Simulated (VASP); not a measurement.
Crystal: GaAs, the end point of a relaxation with VASP Kohn-Sham DFT of a periodic cell, PW91, VASP PAW PBE potentials, recommended in VASP.

Space group P6_3mc (No. 186). a = 4.051 Å, b = 4.051 Å, c = 6.677 Å, α = 90.00°, β = 90.00°, γ = 120.00°
```csv
atom,site,symmetry,x,y,z
As,2b,3m.,0.6667,0.3333,0.8739
Ga,2b,3m.,0.6667,0.3333,0.5001
```

Question: What does its first Brillouin zone look like, and which path through it is standard?

Answer: It has a primitive hexagonal lattice (hP; extended symbol hP2). The zone is a hexagonal prism in its combinatorial type: 8 faces (6 with 4 edges, 2 with 6 edges), 18 edges, 12 vertices. Path: Γ–M–K–Γ–A–L–H–A | L–M | H–K.

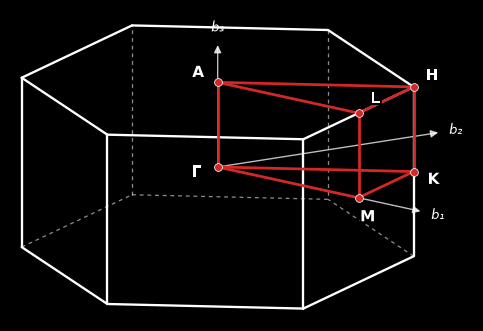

Labels and path follow the convention of Hinuma et al. (2017), as computed by seekpath; the arrows show the directions of the reciprocal primitive vectors b₁, b₂, b₃, in which coordinates are given; lengths include the factor 2π.

```csv
point,k₁,k₂,k₃,length of k (1/Å)
Γ,0,0,0,0.000
A,0,0,1/2,0.470
K,1/3,1/3,0,1.034
H,1/3,1/3,1/2,1.136
M,1/2,0,0,0.895
L,1/2,0,1/2,1.012
```

Time and hardware: the PW91 cell relaxation behind this (4 atoms in its input) needed 2 min (wall time) on one MPI rank of Intel Xeon Platinum 8488C (Sapphire Rapids). The command was `mpirun -np 1 vasp_std > vasp.out`. The host was shared with other jobs, which can slow a run.
